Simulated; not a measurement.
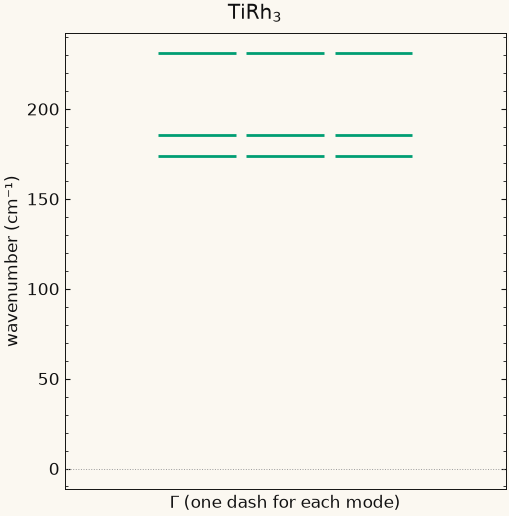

Plotted: zone-centre optical phonon frequencies (the three acoustic modes are left out) for TiRh₃, space group Pm-3m (No. 221).

Structure:
```xyz
4
Lattice="3.7729 0.0000 0.0000 0.0000 3.7729 0.0000 0.0000 0.0000 3.7729" Properties=species:S:1:pos:R:3 pbc="T T T"
Ti    0.0000    0.0000    0.0000
Rh    0.0000    1.8864    1.8864
Rh    1.8864    0.0000    1.8864
Rh    1.8864    1.8864    0.0000
```

Method: harmonic phonon frequencies at the zone centre with atoms at rest in the given cell, without the long-range term of polar modes, the three translations left out, imaginary frequencies are negative; plane waves with PAW datasets, Γ-centred k mesh. Level: LDA, no spin polarisation.

wave cutoff 420 eV; k mesh 12×12×12; occupations Fermi–Dirac; smearing width 0.15 eV; pressure 0 GPa; phonon method linear response.

This calculation gives: highest mode 230.9 cm⁻¹ and lowest optical mode 173.8 cm⁻¹.

Now the cell is compressed by 4.7 % in volume, to 12.79 Å³/atom, with shape and atoms relaxed (pressure 15 GPa against 0). Predict the effect.

The highest mode rises from 230.9 to 262.5 cm⁻¹ (+14 %) and the lowest optical mode rises from 173.8 to 192.6 cm⁻¹ (+11 %). The shift of the highest mode amounts to a Grüneisen parameter of 2.65.

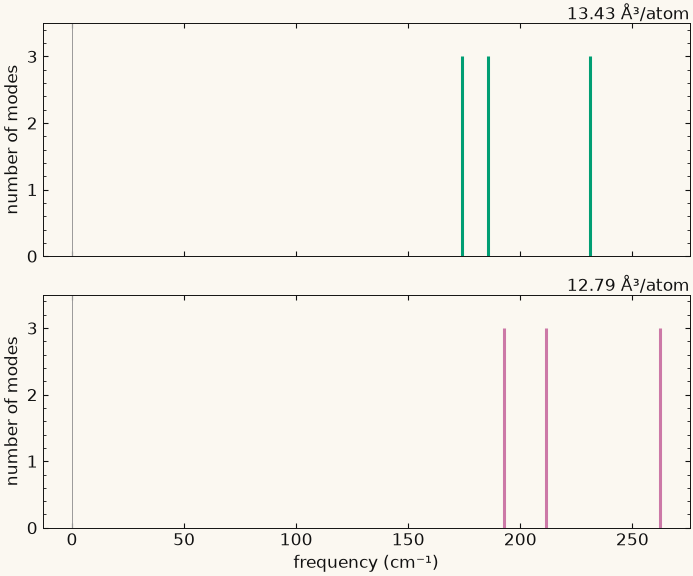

The two results together.

For both, limits of the calculation: metal sensitive to the k mesh.

Cost: of two timed runs behind this (LDA phonon), the shorter needed 4.5 min of wall time and the longer 4.8 min, on one thread of Arm Neoverse V2. Launch command: `dft run input.yaml --threads 1 --pin off --max-ram 3072MiB --backend cpu --events-out ev --progress --plain --runs-dir out`. The hosts were shared, so the times are rough. The program was a development build.
